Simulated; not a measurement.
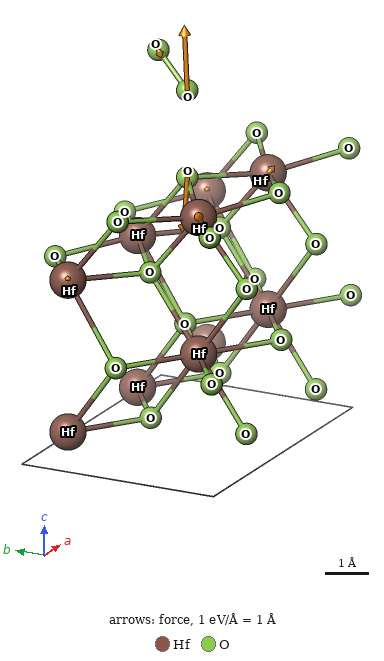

Starting geometry of a slab of composition Hf4O9 (cut from the Fm-3m phase) with the computed forces as orange arrows. A ball-and-stick model of the cell of the calculation, outlined in the plane, without the vacuum (origin shifted), seen from a free direction.

Case: 1 O2 a cell, tilted, over a top O site. The slab is the (1 1 0) face of HfO2 with O2 on it. 12 atoms are held fixed.

Method: DFT PBE+D3(BJ), scalar-relativistic, plane waves, PAW. (plane-wave cutoff 420 eV; k-point mesh 2 × 3 × 1; occupations gaussian; smearing width 0.05 eV; collinear spin; dipole correction; atoms relaxed in a fixed cell; force threshold 0.04 eV/Å; at most 100 steps)

Is this structure relaxed? If not, where do the atoms go?

It isn't relaxed: the largest force vector, on an O atom, is 1.60 eV/Å. The final displacements have little in common with the starting forces (cosine between the two patterns 0.01). The largest move is that of an O atom, 2.18 Å within the plane. By element the largest moves are O 2.18 Å, Hf 0.06 Å. The cell doesn't change. Some distances before and after: Hf–O 3.250 → 2.357 Å, Hf–Hf 3.407 → 3.463 Å, Hf–O 2.030 → 2.069 Å, Hf–O 2.119 → 2.080 Å. New near contacts form: Hf–O (3.25 → 2.36 Å). Bond angles that change, for instance: O–Hf–O 166.9° → 170.5°, O–Hf–O 116.2° → 114.2°. The energy falls by 0.696 eV per cell of the calculation in 19 geometry steps. The largest force component left free by the constraints goes from 1.6 to 0.031 eV/Å.

Limits of the set-up: the k-point mesh may be coarse for a cell with partly filled bands; the periodic images lie only 5.1 Å apart, so the values are limited by the cell's size.

The PBE+D3(BJ) relaxation behind this (26 atoms in its input) took 7.3 min (wall time) on 8 threads of Intel Xeon 6975P-C (Granite Rapids), with a peak memory of 4.6 GiB. Command: `dft run input.yaml --threads 8 --pin off --max-ram 20480MiB --backend cpu --events-out ev --progress --plain --runs-dir out`. The host was shared, and the program was a development build.
